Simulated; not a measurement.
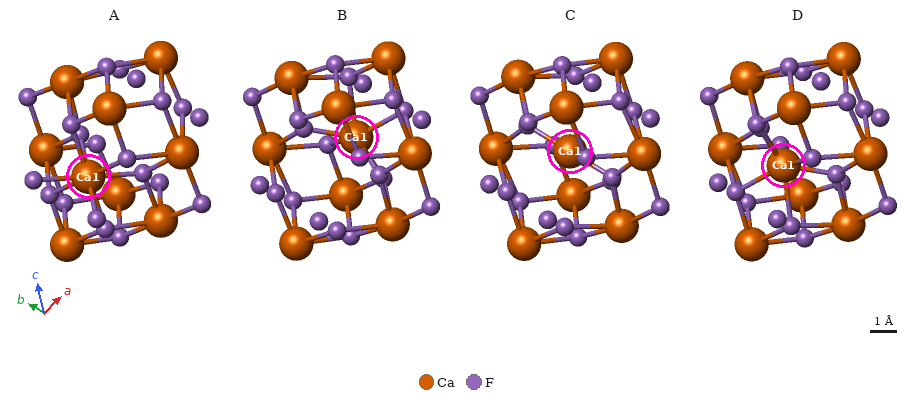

4 geometries from a converged minimum-energy path of a defect cell of composition Ca7F16 (cell charge −2) with a Ca vacancy (23 atoms in the cell), shuffled. The picture is a ball-and-stick view of the atoms within 4.9 Å of the middle of the path, seen slightly off an axis. The moving atom is ringed, with any periodic copies. Bonds to atoms that aren't drawn are left out.

All numbers below come from DFT PBE, scalar-relativistic, plane waves, PAW. Set-up: plane-wave cutoff 420 eV; k-point mesh 4 × 4 × 4; Gaussian smearing 0.05 eV; 3 movable images; climbing image from the first iteration; force threshold 0.05 eV/Å; iteration limit 60.

Question: Which frame is the top of the path?

Answer: C. In order along the path, whose images run from 0 to 4: B (image 1, +1.23 eV), C (image 2, +3.11 eV), D (image 3, +1.23 eV), A (image 4, 0.00 eV). It is a vacancy jump: a nearby atom moves into the empty site and leaves its own site empty. A Ca atom travels furthest, 3.90 Å from end to end, along −a, on a straight line. At the highest image its nearest neighbour (F) is 2.03 Å away, against 2.32 Å at the start, and the surrounding atoms stand up to 0.52 Å off the mean of their end positions.

Limits of the set-up: the periodic images lie only 7.8 Å apart, so the values are limited by the cell's size; the cell is charged, on a uniform background, and energies carry no finite-size correction.

Cost: 21 min on 4 threads of Arm Neoverse V1, on a shared host, peak memory 3.9 GiB.
